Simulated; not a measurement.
## Geometry relaxation of C20H3N (part 1 of 3)

System: C20H3N (slab, 24 atoms in the cell).
Method: DFT PBE+D3(BJ), scalar-relativistic, plane waves, PAW, no spin polarisation.

The structure derives from an entry of the Crystallography Open Database. The input holds or restrains some coordinates. It belongs to a series of runs on one base structure; here: 1 MeCN a cell, flat, over a bridge C-C site. Figures and captions count atoms from 1; the log counts them from 0 in places.

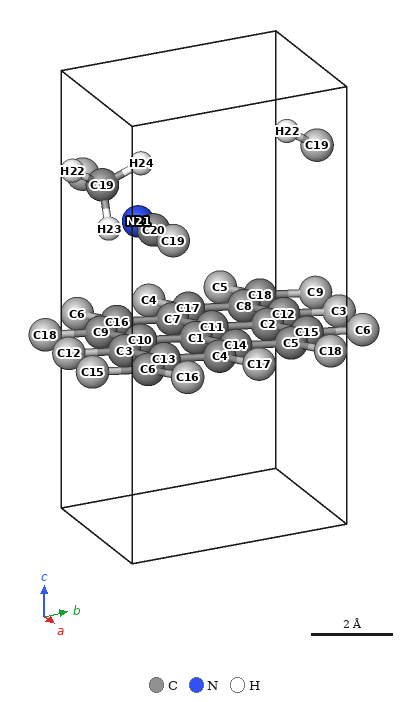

Fig. 1: The structure as given in the input (ball-and-stick view of the cell of the calculation, with the vacuum cut short, seen slightly off an axis; neighbours outside the cell are drawn fainter; atoms are numbered from 1 in the order of the input). Near neighbours in the crystal (not all of them lie inside the picture): C has 3 C at 1.42 Å; C has 1 C at 1.46 Å and 3 H at 1.11 Å; C has 1 C at 1.46 Å and 1 N at 1.16 Å; N has 1 C at 1.16 Å; H has 1 C at 1.11 Å.

Results in brief

- outcome: converged under the restraints of the input
- electrons treated: 88
- free energy: −5452.0796 eV
- vacuum level above the Fermi level, top face: 4.11 eV
- vacuum level above the Fermi level, bottom face: 4.25 eV
- Fermi energy: −1.910 eV
- gap on the k-point mesh: 0.08 eV
- final volume: 928.44 Å³
- vacuum level above the Fermi level (upper face): 4.11 eV
- largest force (length of the vector) at the end, held atoms and coordinates included: 0.037 eV/Å
- hardware: 2 threads of Arm Neoverse V1, 24 GiB of memory available, shared host
- wall time: 7.2 min (CPU time 14 min)
- peak memory: 1.2 GiB

Notes

Warnings of the run: the exchange-correlation potential is rough where the density is thin.

Input file
```yaml
crystal:
  lattice:
    - [7.3951485247, 0.0, 0.0]
    - [-3.6975742623, 6.4043864871, 0.0]
    - [0.0, 0.0, 19.6034100066]
  atoms:
    - { symbol: C, position: [0.5555555556, 0.4444444444, 0.4080922655] }
    - { symbol: C, position: [0.5555555556, 0.7777777778, 0.4080922655] }
    - { symbol: C, position: [0.5555555556, 0.1111111111, 0.4080922655] }
    - { symbol: C, position: [0.8888888889, 0.4444444444, 0.4080922655] }
    - { symbol: C, position: [0.8888888889, 0.7777777778, 0.4080922655] }
    - { symbol: C, position: [0.8888888889, 0.1111111111, 0.4080922655] }
    - { symbol: C, position: [0.2222222222, 0.4444444444, 0.4080922655] }
    - { symbol: C, position: [0.2222222222, 0.7777777778, 0.4080922655] }
    - { symbol: C, position: [0.2222222222, 0.1111111111, 0.4080922655] }
    - { symbol: C, position: [0.4444444444, 0.2222222222, 0.4081743943] }
    - { symbol: C, position: [0.4444444444, 0.5555555556, 0.4081743943] }
    - { symbol: C, position: [0.4444444444, 0.8888888889, 0.4081743943] }
    - { symbol: C, position: [0.7777777778, 0.2222222222, 0.4081743943] }
    - { symbol: C, position: [0.7777777778, 0.5555555556, 0.4081743943] }
    - { symbol: C, position: [0.7777777778, 0.8888888889, 0.4081743943] }
    - { symbol: C, position: [0.1111111111, 0.2222222222, 0.4081743943] }
    - { symbol: C, position: [0.1111111111, 0.5555555556, 0.4081743943] }
    - { symbol: C, position: [0.1111111111, 0.8888888889, 0.4081743943] }
    - { symbol: C, position: [0.111481284, 0.1548018809, 0.5885103664] }
    - { symbol: C, position: [-0.0967922237, 0.1319655842, 0.5885103664] }
    - { symbol: "N", position: [-0.2615270234, 0.1139155499, 0.5885103664] }
    - { symbol: H, position: [0.1047980115, 0.0168925861, 0.6134346015] }
    - { symbol: H, position: [0.1666666667, 0.1666666667, 0.5351931119] }
    - { symbol: H, position: [0.2209652593, 0.2981389628, 0.6169033858] }
basis:
  ecutwfc: 420
kpoints:
  mp_grid: { grid: [3, 3, 1] }
hamiltonian:
  xc: pbe
  dispersion: d3bj
scf:
  occupations: { method: gaussian, width: 0.05 }
output:
  forces: true
  eigenvalues: true
  write_density: true
  write_potential: true
  elf: true
  volumetric_format: npy
relax:
  adjacent_minimum: "off"
  f_tol: 0.04
  max_steps: 100
  constraints: [{ sites: [0] }]
efield:
  axis: 3
  dipole_correction: true
  ramp_width: 0.04
```

Launched with:
```bash
dft run input.yaml --threads 2 --pin off --max-ram 6144MiB --backend cpu --events-out ev --progress --plain --runs-dir out
```

Log
```
Engine: dft, aarch64-unknown-linux-gnu
Pseudopotentials: kind: paw
Pseudopotential: C, paw, valence charge 4, recommended cutoff 420 eV (normal), C.paw
Pseudopotential: N, paw, valence charge 5, recommended cutoff 420 eV (normal), N.paw
Pseudopotential: H, paw, valence charge 1, recommended cutoff 420 eV (normal), H.paw
Functional definition: PBE
  parameter kappa = 0.804
  parameter beta = 0.06672455060314922
  exchange = pbe_x(kappa = kappa, mu = beta*pi^2/3)
  correlation = pbe_c(beta = beta)
Crystal: 24 atoms, lattice volume = 928.445 Å³
Basis set: ecut = 420 eV, 18113 PW (Γ), exchange–correlation on 100×100×270 points (8 copies of the dense FFT grid, shifted against one another)
Bands: 68, of which v1, the nominal top of the filled ones, is band 44 counted from 1 (43 counted from 0)
Symmetry: 1 space group operations
Space group: P1 (ITA 1), of the structure as read, at distance tolerance 9.8e-5 Å
k-points: 5 of 9 (time reversal used)
Non-local potential: C, projectors of the file, l = 0: 2, l = 1: 2, l = 2: 1
Non-local potential: N, projectors of the file, l = 0: 2, l = 1: 2, l = 2: 1
Non-local potential: H, projectors of the file, l = 0: 2, l = 1: 1
PAW form: soft (Blöchl's): semilocal exchange-correlation on the pseudo side does not see the compensation charge
PAW one-centre angular grid: C, 110 points (default); XC on 64 Gauss nodes
PAW one-centre angular grid: N, 110 points (default); XC on 64 Gauss nodes
PAW one-centre angular grid: H, 110 points (default); XC on 64 Gauss nodes
Initial density: superposition of atomic densities (neutral atoms: chi_scale 0, normalization atom), corrected by the library's trained network
Initial wavefunctions: pseudopotential atomic-orbital guess
Functional: x = pbe(κ = 0.804, μ = 0.2195149727645171), c = pbe(β = 0.06672455060314922)
SCF iter   1: F=—  HF=-5452.062930 eV  |F-HF|=—  |Δ(HF+E_count)|=         —  Δρ=2.78e-3  dr2=1.03e-1  ethr=1.77e-3  p=-0.054 e·Å  D=-1.06e-2 V/Å  ΔV_dip=0.21 eV  dr2_dipole=9.09e-5  V_vac-E_F(+/−)=4.56/4.35 eV  ⟨swp⟩=11.6  Hψ=2267  notcnv=0  defer=48
efield: sawtooth ramp at fractional position 0.9925 (placed from the atoms, in the widest stretch of the axis that holds none; the zero of the levels goes with the place), width 0.0400; the density the first Hamiltonian is built on has a dipole p = -0.054 e·Å; the dipole correction subtracts the counter field D = -1.06e-2 V/Å, which shifts the + side's vacuum level by +0.21 eV against the − side's; the planar-averaged density in the ramp window peaks in size at 3.5e-5 e/Å³
preconditioner: auto → LDOS  [metal: Δε(μ)=0.006 eV  Ē_g=14.006 eV  σ=0.050 eV  W_gap=0.06  n_scr=94 (ndim 8)  ℏωp=11.4 eV  f_vac=0.713  D(μ)=9.95/eV (n_scr^D=50)  β→1.0]
SCF iter   2: F=—  HF=-5452.166226 eV  |F-HF|=—  |Δ(HF+E_count)|=   1.03e-1  Δρ=7.00e-3  dr2=5.76e-1  ethr=1.17e-4  p=-0.017 e·Å  D=-3.32e-3 V/Å  ΔV_dip=0.07 eV  dr2_dipole=2.01e-6  V_vac-E_F(+/−)=4.34/4.27 eV  ⟨swp⟩=3.4  Hψ=719  notcnv=0  defer=86
SCF iter   3: F=—  HF=-5452.063167 eV  |F-HF|=—  |Δ(HF+E_count)|=   1.03e-1  Δρ=2.19e-3  dr2=5.81e-2  ethr=1.17e-4  p=-0.020 e·Å  D=-3.83e-3 V/Å  ΔV_dip=0.08 eV  dr2_dipole=4.68e-6  V_vac-E_F(+/−)=4.34/4.27 eV  ⟨swp⟩=3.0  Hψ=607  notcnv=0  defer=86
SCF iter   4: F=—  HF=-5452.052128 eV  |F-HF|=—  |Δ(HF+E_count)|=   1.10e-2  Δρ=3.92e-4  dr2=2.02e-3  ethr=6.60e-5  p=-0.018 e·Å  D=-3.42e-3 V/Å  ΔV_dip=0.07 eV  dr2_dipole=2.42e-9  V_vac-E_F(+/−)=4.33/4.26 eV  ⟨swp⟩=2.4  Hψ=639  notcnv=0  defer=80
SCF iter   5: F=—  HF=-5452.052010 eV  |F-HF|=—  |Δ(HF+E_count)|=   1.18e-4  Δρ=1.53e-4  dr2=4.73e-4  ethr=2.30e-6  p=-0.017 e·Å  D=-3.38e-3 V/Å  ΔV_dip=0.07 eV  dr2_dipole=2.87e-8  V_vac-E_F(+/−)=4.32/4.26 eV  ⟨swp⟩=2.0  Hψ=516  notcnv=0  defer=80
SCF iter   6: F=—  HF=-5452.052029 eV  |F-HF|=—  |Δ(HF+E_count)|=   1.93e-5  Δρ=8.61e-5  dr2=1.46e-4  ethr=5.38e-7  p=-0.017 e·Å  D=-3.41e-3 V/Å  ΔV_dip=0.07 eV  dr2_dipole=5.86e-8  V_vac-E_F(+/−)=4.32/4.25 eV  ⟨swp⟩=2.0  Hψ=437  notcnv=0  defer=80
SCF iter   7: F=—  HF=-5452.052026 eV  |F-HF|=—  |Δ(HF+E_count)|=   3.20e-6  Δρ=5.43e-5  dr2=5.37e-5  ethr=1.66e-7  p=-0.017 e·Å  D=-3.32e-3 V/Å  ΔV_dip=0.07 eV  dr2_dipole=2.13e-8  V_vac-E_F(+/−)=4.31/4.25 eV  ⟨swp⟩=2.0  Hψ=439  notcnv=0  defer=80
SCF iter   8: F=-5452.052029 eV  HF=-5452.052028 eV  |F-HF|=1.95e-6  |Δ(HF+E_count)|=   1.28e-6  Δρ=2.43e-5  dr2=1.00e-5  ethr=4.55e-8  p=-0.017 e·Å  D=-3.35e-3 V/Å  ΔV_dip=0.07 eV  dr2_dipole=2.43e-9  V_vac-E_F(+/−)=4.31/4.25 eV  ⟨swp⟩=36.4  Hψ=4345  notcnv=0
SCF 1 converged in 8 iterations: F = -5452.052029 eV  dr2 = 1.00e-5
  greatest PAW one-centre occupation: 0.842 electrons in one spin orbital (limit 2), on the N atom at site 20 (counted from 0), in its partial waves of l = 0
relax step   1: F+E_penalty+E_count = -5452.05202946 eV  Δ(F+E_penalty+E_count) = +0.000e0 eV  max|allowed force component| = 7.943e-1 eV/Å  Δτ_max = 0.0000 Å  (8 SCF iters, dr2 threshold 4.00e-5 eV, accepted)
Initial density: handed on by an earlier stage of this run
Initial wavefunctions: those handed on with the density
iter 1 solved again at ethr=1.82e-4 eV; its pass at ethr=3.10e-3 eV (dr2=1.60e-1 eV) is discarded
SCF iter   1: F=—  HF=-5452.110999 eV  |F-HF|=—  |Δ(HF+E_count)|=         —  Δρ=5.84e-3  dr2=1.60e-1  ethr=1.82e-4  p=-0.017 e·Å  D=-3.35e-3 V/Å  ΔV_dip=0.07 eV  dr2_dipole=1.25e-3  V_vac-E_F(+/−)=4.31/4.24 eV  ⟨swp⟩=2.0  Hψ=1238  notcnv=0  defer=75
efield: sawtooth ramp at fractional position 0.9925 (handed on by an earlier solve), width 0.0400; the density the first Hamiltonian is built on has a dipole p = -0.017 e·Å; the dipole correction subtracts the counter field D = -3.35e-3 V/Å, which shifts the + side's vacuum level by +0.07 eV against the − side's; the planar-averaged density in the ramp window peaks in size at 7.3e-7 e/Å³
preconditioner: auto → LDOS  [metal: Δε(μ)=0.003 eV  Ē_g=13.886 eV  σ=0.050 eV  W_gap=0.04  n_scr=94 (ndim 8)  ℏωp=11.4 eV  f_vac=0.718  D(μ)=9.99/eV (n_scr^D=50)  β→1.0]
SCF iter   2: F=—  HF=-5452.094288 eV  |F-HF|=—  |Δ(HF+E_count)|=   1.67e-2  Δρ=2.89e-3  dr2=7.79e-2  ethr=1.82e-4  p=0.050 e·Å  D=9.74e-3 V/Å  ΔV_dip=-0.19 eV  dr2_dipole=4.87e-4  V_vac-E_F(+/−)=4.06/4.25 eV  ⟨swp⟩=3.2  Hψ=621  notcnv=0  defer=75
SCF iter   3: F=—  HF=-5452.074201 eV  |F-HF|=—  |Δ(HF+E_count)|=   2.01e-2  Δρ=1.75e-3  dr2=3.50e-2  ethr=8.85e-5  p=0.022 e·Å  D=4.32e-3 V/Å  ΔV_dip=-0.08 eV  dr2_dipole=3.90e-5  V_vac-E_F(+/−)=4.16/4.25 eV  ⟨swp⟩=2.4  Hψ=624  notcnv=0  defer=75
SCF iter   4: F=—  HF=-5452.067586 eV  |F-HF|=—  |Δ(HF+E_count)|=   6.62e-3  Δρ=3.97e-4  dr2=1.46e-3  ethr=3.97e-5  p=0.028 e·Å  D=5.41e-3 V/Å  ΔV_dip=-0.11 eV  dr2_dipole=4.36e-6  V_vac-E_F(+/−)=4.14/4.25 eV  ⟨swp⟩=2.0  Hψ=537  notcnv=0  defer=75
SCF iter   5: F=—  HF=-5452.067338 eV  |F-HF|=—  |Δ(HF+E_count)|=   2.48e-4  Δρ=1.05e-4  dr2=6.47e-5  ethr=1.66e-6  p=0.032 e·Å  D=6.14e-3 V/Å  ΔV_dip=-0.12 eV  dr2_dipole=8.98e-8  V_vac-E_F(+/−)=4.13/4.25 eV  ⟨swp⟩=2.0  Hψ=448  notcnv=0  defer=75
SCF iter   6: F=-5452.067342 eV  HF=-5452.067341 eV  |F-HF|=8.15e-7  |Δ(HF+E_count)|=   3.39e-6  Δρ=3.27e-5  dr2=1.34e-5  ethr=4.48e-8  p=0.032 e·Å  D=6.28e-3 V/Å  ΔV_dip=-0.12 eV  dr2_dipole=2.73e-10  V_vac-E_F(+/−)=4.12/4.25 eV  ⟨swp⟩=26.8  Hψ=3567  notcnv=0
SCF 2 converged in 6 iterations: F = -5452.067342 eV  dr2 = 1.34e-5
  greatest PAW one-centre occupation: 0.841 electrons in one spin orbital (limit 2), on the N atom at site 20 (counted from 0), in its partial waves of l = 0
relax step   2: F+E_penalty+E_count = -5452.06734225 eV  Δ(F+E_penalty+E_count) = -1.531e-2 eV  max|allowed force component| = 2.458e-1 eV/Å  Δτ_max = 0.1113 Å  (6 SCF iters, dr2 threshold 3.94e-5 eV, accepted)
[... from here on the SCF iterations and repeated set-up lines of each step are left out, up to the last step ...]
SCF 3 converged in 7 iterations: F = -5452.070041 eV  dr2 = 3.28e-6
relax step   3: F+E_penalty+E_count = -5452.07004092 eV  Δ(F+E_penalty+E_count) = -2.699e-3 eV  max|allowed force component| = 9.297e-2 eV/Å  Δτ_max = 0.0546 Å  (7 SCF iters, dr2 threshold 3.78e-6 eV, accepted)
SCF 4 converged in 9 iterations: F = -5452.061731 eV  dr2 = 6.21e-8
relax step   4: F+E_penalty+E_count = -5452.06173128 eV  Δ(F+E_penalty+E_count) = +8.310e-3 eV  max|allowed force component| = 6.067e-1 eV/Å  Δτ_max = 0.0191 Å  (9 SCF iters, rejected (line search))
SCF 5 converged in 10 iterations: F = -5452.070446 eV  dr2 = 2.14e-8
relax step   5: F+E_penalty+E_count = -5452.07044611 eV  Δ(F+E_penalty+E_count) = -4.052e-4 eV  max|allowed force component| = 2.020e-2 eV/Å  Δτ_max = 0.0094 Å  (10 SCF iters, accepted)
SCF 6 converged in 8 iterations: F = -5452.070888 eV  dr2 = 7.50e-8
relax step   6: F+E_penalty+E_count = -5452.07088847 eV  Δ(F+E_penalty+E_count) = -4.424e-4 eV  max|allowed force component| = 5.827e-2 eV/Å  Δτ_max = 0.0328 Å  (8 SCF iters, accepted)
SCF 7 converged in 8 iterations: F = -5452.071494 eV  dr2 = 7.70e-8
relax step   7: F+E_penalty+E_count = -5452.07149369 eV  Δ(F+E_penalty+E_count) = -6.052e-4 eV  max|allowed force component| = 2.328e-1 eV/Å  Δτ_max = 0.1466 Å  (8 SCF iters, accepted)
SCF 8 converged in 5 iterations: F = -5452.072658 eV  dr2 = 5.20e-6
relax step   8: F+E_penalty+E_count = -5452.07265810 eV  Δ(F+E_penalty+E_count) = -1.164e-3 eV  max|allowed force component| = 1.126e-1 eV/Å  Δτ_max = 0.0097 Å  (5 SCF iters, dr2 threshold 5.42e-5 eV, accepted)
SCF 9 converged in 7 iterations: F = -5452.073714 eV  dr2 = 6.35e-8
relax step   9: F+E_penalty+E_count = -5452.07371400 eV  Δ(F+E_penalty+E_count) = -1.056e-3 eV  max|allowed force component| = 3.472e-2 eV/Å  Δτ_max = 0.0562 Å  (7 SCF iters, dr2 threshold 2.97e-6 eV, accepted)
SCF 10 converged in 4 iterations: F = -5452.073714 eV  dr2 = 3.70e-9
relax step  10: F+E_penalty+E_count = -5452.07371403 eV  Δ(F+E_penalty+E_count) = -3.114e-8 eV  max|allowed force component| = 3.479e-2 eV/Å  Δτ_max = 0.0000 Å  (4 SCF iters, accepted)
SCF 11 converged in 10 iterations: F = -5452.073123 eV  dr2 = 3.11e-10
relax step  11: F+E_penalty+E_count = -5452.07312302 eV  Δ(F+E_penalty+E_count) = +5.910e-4 eV  max|allowed force component| = 2.588e-1 eV/Å  Δτ_max = 0.1967 Å  (10 SCF iters, rejected (line search))
SCF 12 converged in 8 iterations: F = -5452.075199 eV  dr2 = 2.47e-8
relax step  12: F+E_penalty+E_count = -5452.07519934 eV  Δ(F+E_penalty+E_count) = -1.485e-3 eV  max|allowed force component| = 2.269e-2 eV/Å  Δτ_max = 0.0960 Å  (8 SCF iters, accepted)
SCF 13 converged in 8 iterations: F = -5452.076353 eV  dr2 = 8.87e-9
relax step  13: F+E_penalty+E_count = -5452.07635254 eV  Δ(F+E_penalty+E_count) = -1.153e-3 eV  max|allowed force component| = 9.426e-2 eV/Å  Δτ_max = 0.0976 Å  (8 SCF iters, accepted)
SCF 14 converged in 8 iterations: F = -5452.076273 eV  dr2 = 2.30e-8
relax step  14: F+E_penalty+E_count = -5452.07627295 eV  Δ(F+E_penalty+E_count) = +7.958e-5 eV  max|allowed force component| = 2.504e-1 eV/Å  Δτ_max = 0.1322 Å  (8 SCF iters, dr2 threshold 3.78e-6 eV, rejected (line search))
SCF 15 converged in 8 iterations: F = -5452.078026 eV  dr2 = 8.50e-9
relax step  15: F+E_penalty+E_count = -5452.07802638 eV  Δ(F+E_penalty+E_count) = -1.674e-3 eV  max|allowed force component| = 4.369e-2 eV/Å  Δτ_max = 0.0640 Å  (8 SCF iters, accepted)
SCF iter   1: F=—  HF=-5452.089229 eV  |F-HF|=—  |Δ(HF+E_count)|=         —  Δρ=3.33e-3  dr2=4.65e-2  ethr=3.68e-4  p=0.037 e·Å  D=7.24e-3 V/Å  ΔV_dip=-0.14 eV  dr2_dipole=5.50e-6  V_vac-E_F(+/−)=4.11/4.25 eV  ⟨swp⟩=4.6  Hψ=857  notcnv=0  defer=71
efield: sawtooth ramp at fractional position 0.9925 (handed on by an earlier solve), width 0.0400; the density the first Hamiltonian is built on has a dipole p = 0.037 e·Å; the dipole correction subtracts the counter field D = 7.24e-3 V/Å, which shifts the + side's vacuum level by -0.14 eV against the − side's; the planar-averaged density in the ramp window peaks in size at 8.3e-7 e/Å³
preconditioner: auto → LDOS  [insulator: Δε(μ)=0.084 eV  Ē_g=13.875 eV  σ=0.050 eV  W_gap=0.76  n_scr=94 (ndim 8)  ℏωp=11.4 eV  f_vac=0.720  D(μ)=4.58/eV (n_scr^D=4)  ε∞_Penn≈1.7  β→1.0]
SCF iter   2: F=—  HF=-5452.096287 eV  |F-HF|=—  |Δ(HF+E_count)|=   7.06e-3  Δρ=2.57e-3  dr2=7.11e-2  ethr=5.28e-5  p=0.045 e·Å  D=8.70e-3 V/Å  ΔV_dip=-0.17 eV  dr2_dipole=5.25e-5  V_vac-E_F(+/−)=4.08/4.25 eV  ⟨swp⟩=3.0  Hψ=707  notcnv=0  defer=74
SCF iter   3: F=—  HF=-5452.087863 eV  |F-HF|=—  |Δ(HF+E_count)|=   8.42e-3  Δρ=1.90e-3  dr2=4.28e-2  ethr=5.28e-5  p=0.034 e·Å  D=6.68e-3 V/Å  ΔV_dip=-0.13 eV  dr2_dipole=3.23e-6  V_vac-E_F(+/−)=4.12/4.25 eV  ⟨swp⟩=2.8  Hψ=546  notcnv=0  defer=74
SCF iter   4: F=—  HF=-5452.080149 eV  |F-HF|=—  |Δ(HF+E_count)|=   7.71e-3  Δρ=5.48e-4  dr2=3.28e-3  ethr=4.86e-5  p=0.034 e·Å  D=6.69e-3 V/Å  ΔV_dip=-0.13 eV  dr2_dipole=1.24e-6  V_vac-E_F(+/−)=4.12/4.25 eV  ⟨swp⟩=2.0  Hψ=641  notcnv=0  defer=71
SCF iter   5: F=—  HF=-5452.079534 eV  |F-HF|=—  |Δ(HF+E_count)|=   6.15e-4  Δρ=1.19e-4  dr2=1.59e-4  ethr=3.72e-6  p=0.035 e·Å  D=6.90e-3 V/Å  ΔV_dip=-0.14 eV  dr2_dipole=2.87e-8  V_vac-E_F(+/−)=4.11/4.25 eV  ⟨swp⟩=2.0  Hψ=448  notcnv=0  defer=71
SCF iter   6: F=—  HF=-5452.079502 eV  |F-HF|=—  |Δ(HF+E_count)|=   3.21e-5  Δρ=1.63e-5  dr2=2.13e-6  ethr=1.81e-7  p=0.035 e·Å  D=6.92e-3 V/Å  ΔV_dip=-0.14 eV  dr2_dipole=1.04e-10  V_vac-E_F(+/−)=4.11/4.25 eV  ⟨swp⟩=2.0  Hψ=451  notcnv=0  defer=71
SCF iter   7: F=—  HF=-5452.079636 eV  |F-HF|=—  |Δ(HF+E_count)|=   1.34e-4  Δρ=2.92e-6  dr2=7.02e-8  ethr=1.14e-10  p=0.035 e·Å  D=6.92e-3 V/Å  ΔV_dip=-0.14 eV  dr2_dipole=4.64e-11  V_vac-E_F(+/−)=4.11/4.25 eV  ⟨swp⟩=19.2  Hψ=3039  notcnv=0
SCF iter   8: F=-5452.079636 eV  HF=-5452.079636 eV  |F-HF|=6.87e-8  |Δ(HF+E_count)|=   1.61e-7  Δρ=6.27e-7  dr2=6.81e-9  ethr=7.98e-11  p=0.035 e·Å  D=6.92e-3 V/Å  ΔV_dip=-0.14 eV  dr2_dipole=2.05e-11  V_vac-E_F(+/−)=4.11/4.25 eV  ⟨swp⟩=12.4  Hψ=2289  notcnv=0
SCF 16 converged in 8 iterations: F = -5452.079636 eV  dr2 = 6.81e-9
relax step  16: F+E_penalty+E_count = -5452.07963603 eV  Δ(F+E_penalty+E_count) = -1.610e-3 eV  max|allowed force component| = 3.367e-2 eV/Å  Δτ_max = 0.0741 Å  (8 SCF iters, accepted)
```
